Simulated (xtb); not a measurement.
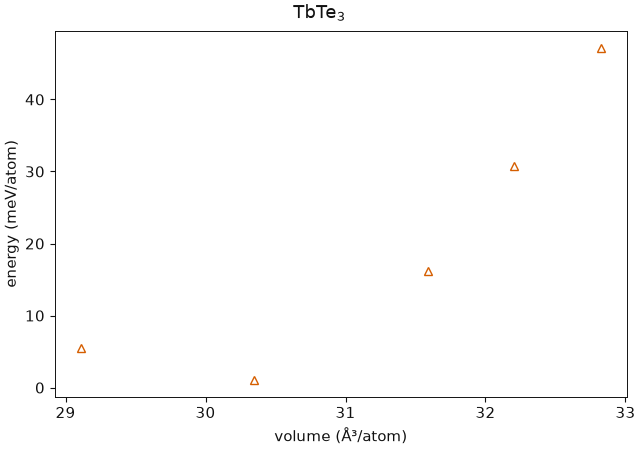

The plot gives the computed energy against volume for TbTe₃, space group Cmcm (No. 63).

Starting cell:
```
CELL_PARAMETERS angstrom
2.16849 -13.16554 0.00000
2.16849 13.16554 0.00000
0.00000 0.00000 4.33866
ATOMIC_POSITIONS crystal
Tb 0.82878 0.17122 0.25000
Tb 0.17122 0.82878 0.75000
Te 0.70682 0.29318 0.25000
Te 0.29318 0.70682 0.75000
Te 0.42467 0.57533 0.25000
Te 0.57533 0.42467 0.75000
Te 0.07535 0.92465 0.25000
Te 0.92465 0.07535 0.75000
```

Computed with xtb 6.7.1: interatomic potential or force field; energies at scaled volumes of the given cell, shape and fractions fixed, counted from the fit's minimum, third-order Birch-Murnaghan fit.

| setting | value |
| --- | --- |
| method | GFN-FF |
| potentials | GFN FF |

The points at volume 29.73 Å³/atom and 30.97 Å³/atom are left out of the plot. What values does the calculation give there?

```csv
volume (Å³/atom),energy (meV/atom)
29.73,0.50
30.97,6.48
```

Caveats: periodic GFN-FF energy per atom depends on the supercell; the atomic fractions, and in a volume scan the shape, are frozen while scaling, which makes layered, chain and framework solids too stiff.

Timing: the xtb run behind this needed 0.29 s on one thread of AMD EPYC 9R45 (Zen 5). Command: `xtb POSCAR --gfnff --grad`. The host was shared with other jobs, which can slow a run.
